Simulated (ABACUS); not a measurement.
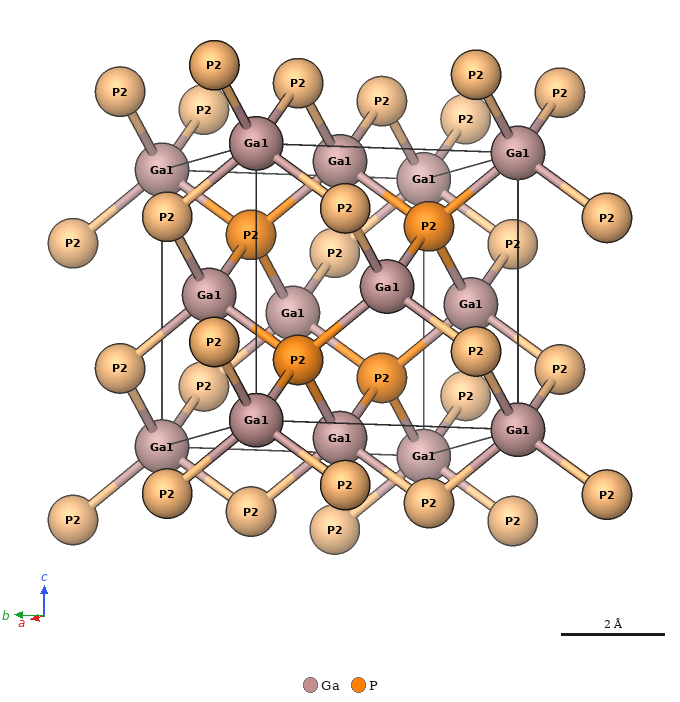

The structure as given in the input (ball-and-stick view of the cell 4 times as large as that of the calculation, set on its symmetry axes, seen at an oblique angle; neighbours outside the cell are drawn fainter; atoms are numbered from 1 in the order of the input).

Electronic-structure run of GaP (part 1 of 2)

GaP (2 atoms in the cell), computed with Kohn-Sham DFT of a periodic cell, PBE, spin-orbit coupling, PseudoDojo NC FR 0.4 PBE standard, no spin polarisation (ABACUS 3.10.1).

The structure derives from an entry of the Crystallography Open Database. It belongs to a series of runs on one base structure; here: bands on the converged density.

**Log**
```
ABACUS v3.10.1

               Atomic-orbital Based Ab-initio Computation at UStc

 ------------------------------------------------------------------------------------

 READING GENERAL INFORMATION
                           global_out_dir = OUT.GaP/
                           global_in_card = INPUT
                               pseudo_dir = ./
                              orbital_dir = ./
                                    DSIZE = 4
                                    GSIZE = 1

 READING UNITCELL INFORMATION
                                    ntype = 2
                  lattice constant (Bohr) = 1.88973
              lattice constant (Angstrom) = 1

 READING ATOM TYPE 1
                               atom label = Ga
                      L=0, number of zeta = 2
                      L=1, number of zeta = 2
                      L=2, number of zeta = 2
             number of atom for this type = 1
               magnetization of element 1 = [ 0, 0, 0 ]

 READING ATOM TYPE 2
                               atom label = P
                      L=0, number of zeta = 2
                      L=1, number of zeta = 2
                      L=2, number of zeta = 1
             number of atom for this type = 1
               magnetization of element 2 = [ 0, 0, 0 ]

                        TOTAL ATOM NUMBER = 2
DIRECT COORDINATES
    atom                   x                   y                   z     mag                  vx                  vy                  vz
taud_Ga1            0.0000000000        0.0000000000        0.0000000000  0.0000        0.0000000000        0.0000000000        0.0000000000
taud_P1            0.2500000000        0.2500000000        0.2500000000  0.0000        0.0000000000        0.0000000000        0.0000000000

                          Volume (Bohr^3) = 273.178
                             Volume (A^3) = 40.4807

 Lattice vectors: (Cartesian coordinate: in unit of a_0)
             -2.72525                  +0            +2.72525
                   +0            +2.72525            +2.72525
             -2.72525            +2.72525                  +0
 Reciprocal vectors: (Cartesian coordinate: in unit of 2 pi/a_0)
            -0.183469           -0.183469           +0.183469
            +0.183469           +0.183469           +0.183469
            -0.183469           +0.183469           -0.183469
 The esolver type has been set to : ksdft_lcao

                PAO radial cut off (Bohr) = 10

 Read in pseudopotential file is Ga.upf
                     pseudopotential type = NC
          exchange-correlation functional = PBE
                 nonlocal core correction = 1
                        valence electrons = 13
                                     lmax = 2
                           number of zeta = 5
                     number of projectors = 10
                           L of projector = 0
                           L of projector = 0
                           L of projector = 1
                           L of projector = 1
                           L of projector = 1
                           L of projector = 1
                           L of projector = 2
                           L of projector = 2
                           L of projector = 2
                           L of projector = 2
                PAO radial cut off (Bohr) = 10

 Read in pseudopotential file is P.upf
                     pseudopotential type = NC
          exchange-correlation functional = PBE
                 nonlocal core correction = 1
                        valence electrons = 5
                                     lmax = 2
                           number of zeta = 3
                     number of projectors = 10
                           L of projector = 0
                           L of projector = 0
                           L of projector = 1
                           L of projector = 1
                           L of projector = 1
                           L of projector = 1
                           L of projector = 2
                           L of projector = 2
                           L of projector = 2
                           L of projector = 2
     initial pseudo atomic orbital number = 26

 SETUP THE ELECTRONS NUMBER
            electron number of element Ga = 13
      total electron number of element Ga = 13
             electron number of element P = 5
       total electron number of element P = 5
            AUTOSET number of electrons:  = 18
                           occupied bands = 18
                                   NLOCAL = 62
                                   NBANDS = 38
                                   NBANDS = 38
                                   NLOCAL = 62

%%%%%%%%%%%%%%%%%%%%%%%%%%%%%%%%%%%%%%%%%%%%%%%%%%%%%%%%%%%%%%%%%%%%%%%%%%%%%%%%%%%%%%%%%%%%%%%%%%%%%%%%%%
 Warning: the number of valence electrons in pseudopotential > 3 for Ga: [Ar] 3d10 4s2 4p1
 Pseudopotentials with additional electrons can yield (more) accurate outcomes, but may be less efficient.
 If you're confident that your chosen pseudopotential is appropriate, you can safely ignore this warning.
%%%%%%%%%%%%%%%%%%%%%%%%%%%%%%%%%%%%%%%%%%%%%%%%%%%%%%%%%%%%%%%%%%%%%%%%%%%%%%%%%%%%%%%%%%%%%%%%%%%%%%%%%%

 SETUP THE PLANE WAVE BASIS
 energy cutoff for charge/potential (unit:Ry) = 400
            fft grid for charge/potential = [ 48, 48, 48 ]
                        fft grid division = [ 4, 4, 4 ]
        big fft grid for charge/potential = [ 12, 12, 12 ]
                                     nbxx = 432
                                     nrxx = 27648

 SETUP PLANE WAVES FOR CHARGE/POTENTIAL
                    number of plane waves = 36685
                         number of sticks = 1459

 PARALLEL PW FOR CHARGE/POTENTIAL
     PROC   COLUMNS(POT)             PW
        1            365           9172
        2            365           9172
        3            364           9170
        4            365           9171
 --------------- sum -------------------
        4           1459          36685
                            number of |g| = 358
                                  max |g| = 36.0846
                                  min |g| = 0

----------- Double Check Mixing Parameters Begin ------------
mixing_type: broyden
mixing_beta: 0.4
mixing_gg0: 1
mixing_gg0_min: 0.1
mixing_beta_mag: 1.6
mixing_gg0_mag: 0
mixing_ndim: 8
----------- Double Check Mixing Parameters End ------------

 SETUP K-POINTS
                                    nspin = 4
                                   nkstot = 102
K-POINTS DIRECT COORDINATES
 KPOINTS    DIRECT_X    DIRECT_Y    DIRECT_Z  WEIGHT
       1  0.00000000  0.00000000  0.00000000  1.0000
       2  0.05000000  0.00000000  0.05000000  1.0000
       3  0.10000000  0.00000000  0.10000000  1.0000
       4  0.15000000  0.00000000  0.15000000  1.0000
       5  0.20000000  0.00000000  0.20000000  1.0000
       6  0.25000000  0.00000000  0.25000000  1.0000
       7  0.30000000  0.00000000  0.30000000  1.0000
       8  0.35000000  0.00000000  0.35000000  1.0000
       9  0.40000000  0.00000000  0.40000000  1.0000
      10  0.45000000  0.00000000  0.45000000  1.0000
      11  0.50000000  0.00000000  0.50000000  1.0000
      12  0.50000000  0.02500000  0.52500000  1.0000
      13  0.50000000  0.05000000  0.55000000  1.0000
      14  0.50000000  0.07500000  0.57500000  1.0000
      15  0.50000000  0.10000000  0.60000000  1.0000
      16  0.50000000  0.12500000  0.62500000  1.0000
      17  0.50000000  0.15000000  0.65000000  1.0000
      18  0.50000000  0.17500000  0.67500000  1.0000
      19  0.50000000  0.20000000  0.70000000  1.0000
      20  0.50000000  0.22500000  0.72500000  1.0000
      21  0.50000000  0.25000000  0.75000000  1.0000
      22  0.48750000  0.26250000  0.75000000  1.0000
      23  0.47500000  0.27500000  0.75000000  1.0000
      24  0.46250000  0.28750000  0.75000000  1.0000
      25  0.45000000  0.30000000  0.75000000  1.0000
      26  0.43750000  0.31250000  0.75000000  1.0000
      27  0.42500000  0.32500000  0.75000000  1.0000
      28  0.41250000  0.33750000  0.75000000  1.0000
      29  0.40000000  0.35000000  0.75000000  1.0000
      30  0.38750000  0.36250000  0.75000000  1.0000
[... 72 further k points ...]

           k-point number in this process = 102
       minimum distributed K point number = 102

[... K-POINTS CARTESIAN COORDINATES: 102 rows ...]

[... K-POINTS DIRECT COORDINATES: 102 rows ...]

 SETUP PLANE WAVES FOR WAVE FUNCTIONS
     energy cutoff for wavefunc (unit:Ry) = 100
              fft grid for wave functions = [ 48, 48, 48 ]
                    number of plane waves = 5601
                         number of sticks = 421

 PARALLEL PW FOR WAVE FUNCTIONS
     PROC   COLUMNS(POT)             PW
        1            105           1400
        2            106           1402
        3            105           1399
        4            105           1400
 --------------- sum -------------------
        4            421           5601

 SET NONLOCAL PSEUDOPOTENTIAL PROJECTORS
 SET NONLOCAL PSEUDOPOTENTIAL PROJECTORS
 max number of nonlocal projetors among all species is 10

 -------------------------------------------
 NONSELF-CONSISTENT
 -------------------------------------------

 SETUP SEARCHING RADIUS FOR PROGRAM TO SEARCH ADJACENT ATOMS
                  longest orb rcut (Bohr) = 8
   longest nonlocal projector rcut (Bohr) = 1.94
                     search radius (Bohr) = 19.9
              searching radius is (Bohr)) = 19.9
         searching radius unit is (Bohr)) = 1.89
                         PeriodicBoundary = 1
                        Radius(unit:lat0) = 10.5
                                   glayer = [ 5, 5, 5 ]
                             glayer_minus = [ 4, 4, 4 ]

Find the coordinate range of the input atom(unit:lat0).
                                  min_tau = [ -23.2, -21.8, -21.8 ]
                                  max_tau = [ 21.8, 23.2, 23.2 ]
                                BoxNumber = [ 9, 9, 9 ]

 SETUP EXTENDED REAL SPACE GRID FOR GRID INTEGRATION
                          real space grid = [ 48, 48, 48 ]
                 big cell numbers in grid = [ 12, 12, 12 ]
             meshcell numbers in big cell = [ 4, 4, 4 ]
                        extended fft grid = [ 17, 17, 17 ]
                dimension of extened grid = [ 47, 47, 47 ]
                            UnitCellTotal = 125
              Atom number in sub-FFT-grid = 2
    Local orbitals number in sub-FFT-grid = 62
                                ParaV.nnr = 75352
                                 init_chg = file
 try to read charge from file
 Read in the charge density: OUT.GaP//GaP-CHARGE-DENSITY.restart

 LCAO ALGORITHM --------------- ION=   1  ELEC=   1--------------------------------
[... levels at 102 k points of this process ...]

total magnetism (Bohr mag/cell)	4.14670e-14	-8.91156e-15	2.31800e-13
       absolute magnetism (Bohr mag/cell) = 3.76959e-13

 Density error is 0.00000000000
----------------------------------------------------------
     Energy           Rydberg                 eV
----------------------------------------------------------
 E_KohnSham     -166.8351223576      -2269.9082905908
 E_KS(sigma->0) -166.8351223568      -2269.9082905801
 E_Harris       -166.8351223576      -2269.9082905908
 E_band         -3.6732198412        -49.9767198466
 E_one_elec     -76.5129963093       -1041.0127208590
 E_Hartree      52.1619925521        709.7003177424
 E_xc           -46.0064947108       -625.9504730737
 E_Ewald        -96.4776238881       -1312.6454143790
 E_entropy(-TS) -0.0000000016        -0.0000000215
 E_descf        0.0000000000         0.0000000000
 E_exx          0.0000000000         0.0000000000
 E_Fermi        0.6222875712         8.4666567633
----------------------------------------------------------

 charge density convergence is achieved
 final etot is -2269.9082906 eV
 EFERMI = 8.4666567633 eV
```

The ABACUS run behind this: 2 atoms in its input, one SCF iteration, on 4 MPI ranks of Intel Xeon Platinum 8259CL (Skylake/Cascade Lake). The command was `OMP_NUM_THREADS=1 mpirun -np 4 abacus > log`.
